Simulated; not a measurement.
Start from this file.

```cif
data_structure
_symmetry_space_group_name_H-M 'P 1'
_symmetry_Int_Tables_number 1
_cell_length_a 5.1718
_cell_length_b 5.1718
_cell_length_c 8.2736
_cell_angle_alpha 90.000
_cell_angle_beta 90.000
_cell_angle_gamma 90.000
_cell_volume 221.30
loop_
_atom_site_label
_atom_site_type_symbol
_atom_site_fract_x
_atom_site_fract_y
_atom_site_fract_z
_atom_site_occupancy
Na1 Na 0.00000 0.50000 0.25000 1
Na2 Na 0.50000 0.00000 0.25000 1
Te1 Te 0.00000 0.00000 0.00000 1
Na3 Na 0.50000 0.00000 0.75000 1
Na4 Na 0.00000 0.50000 0.75000 1
Te2 Te 0.50000 0.50000 0.50000 1
```

> Describe what this structure looks like.

The material is Na$_{2}$Te. Its lattice is body-centred tetragonal, its space group I4/mmm (No. 139). Cell content 4 Na, 2 Te; Z = 2. The polyhedra are NaTe4 tetrahedra; they share corners and edges. Na is coordinated by four Te in a distorted tetrahedral arrangement at 3.31 Å. The neighbours of Te are eight Na in a distorted cubic arrangement at 3.31 Å. The bonds build a three-dimensional framework.

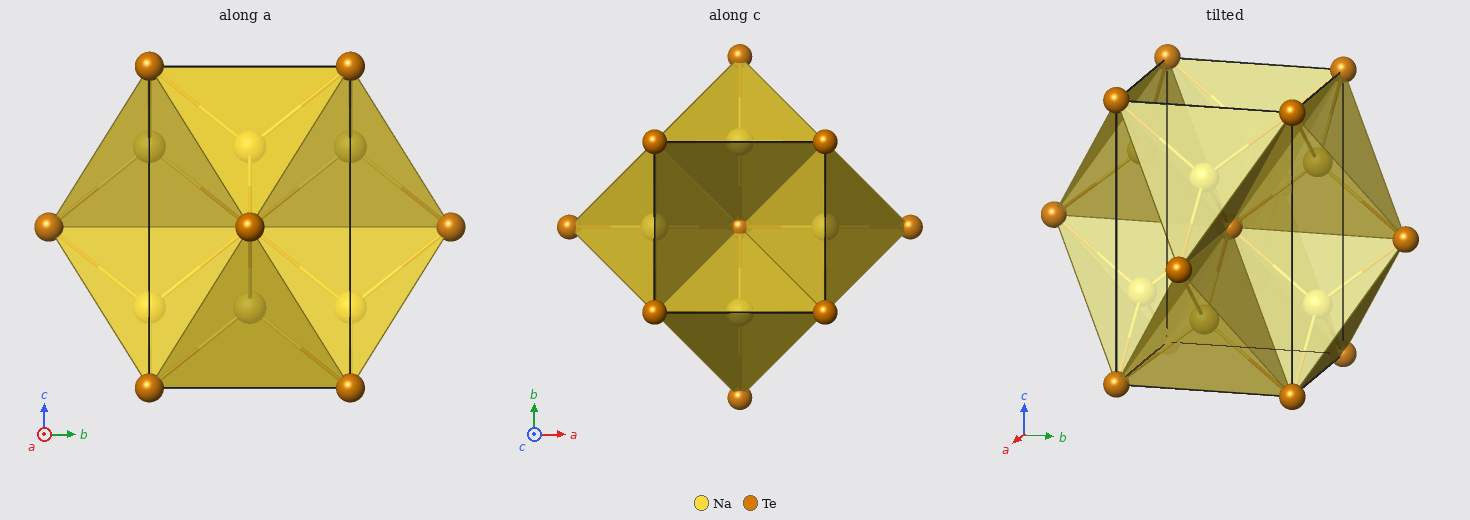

Polyhedral representation of a periodic structure, projected along the a axis, along the c axis and slightly off an axis. The conventional unit cell is outlined; an atom on or near a face, edge or corner is repeated at each equivalent position. A few atoms beyond the faces are included.

The model was built from a structure as deposited in the Crystallography Open Database. The cell was then strained or its atoms displaced on purpose. It went into a calculation with the program.

The LDA single point behind this (3 atoms in its input) took 1.1 s of wall time on one thread (processor not recorded). The program was a development build.
